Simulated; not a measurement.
YRh

Input

```
crystal:
  lattice:
    - [3.407, 0.0, 0.0]
    - [0.0, 3.407, 0.0]
    - [0.0, 0.0, 3.407]
  atoms:
    - { symbol: "Y", position: [0.5, 0.5, 0.5] }
    - { symbol: Rh, position: [0.0, 0.0, 0.0] }
kpoints:
  mp_grid: { grid: [12, 12, 12] }
scf:
  occupations: { method: fermi_dirac, width: 0.1 }
hamiltonian:
  xc: r2scan
  pseudopotentials: { kind: paw }
relax:
  f_tol: 0.002
  max_steps: 80
  cell: {}
output:
  forces: true
  stress: true
  write_density: true
  write_potential: true
  elf: true
  volumetric_format: npy
```

Launched as:

```sh
dft run input.yaml --threads 1 --pin off --max-ram 3072MiB --backend cpu --events-out ev --progress --plain --runs-dir out
```

Below, planes, directions and counts refer to the conventional cell (a = 3.42 Å, b = 3.42 Å, c = 3.42 Å, α = 90.00°, β = 90.00°, γ = 90.00°).

The fields are those of the run's last geometry, not of the input's.

Space group Pm-3m; computed without spin polarisation.

Computed with an electronic-structure code, DFT, r2SCAN, PAW with the program's default frozen-core files, scalar-relativistic; relaxation of cell and atoms.

### What can the converged valence pseudo-density and electron localisation function tell about the bonding?

Y–Rh (2.96 Å): ρ is about 0.21 e/Å³ halfway; the ELF is about 0.20 at the midpoint (no shared electron pair shows on this line).

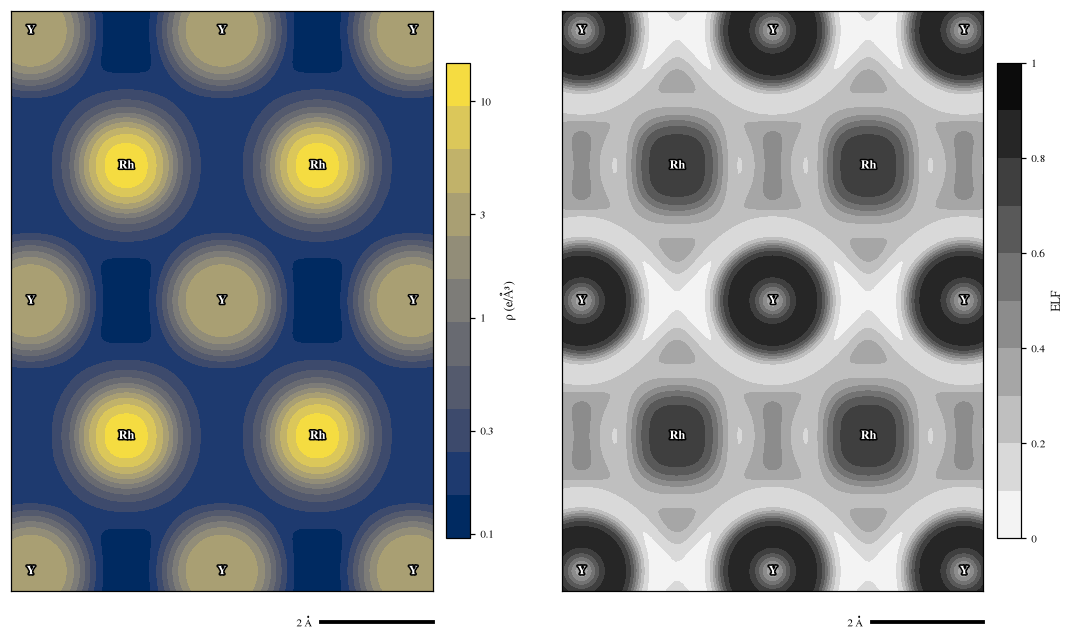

Computed valence pseudo-density and electron localisation function on the (011) plane of the conventional cell, in this order. 

The density is the valence pseudo-density of a PAW calculation; it isn't the true density close to the nuclei.

Run time: a run of the r2SCAN relaxation behind this (2 atoms in its input) took 32 s of wall time on one thread of Arm Neoverse V2, with a peak memory of 0.44 GiB. The host was shared, so the time is rough. The program was a development build.
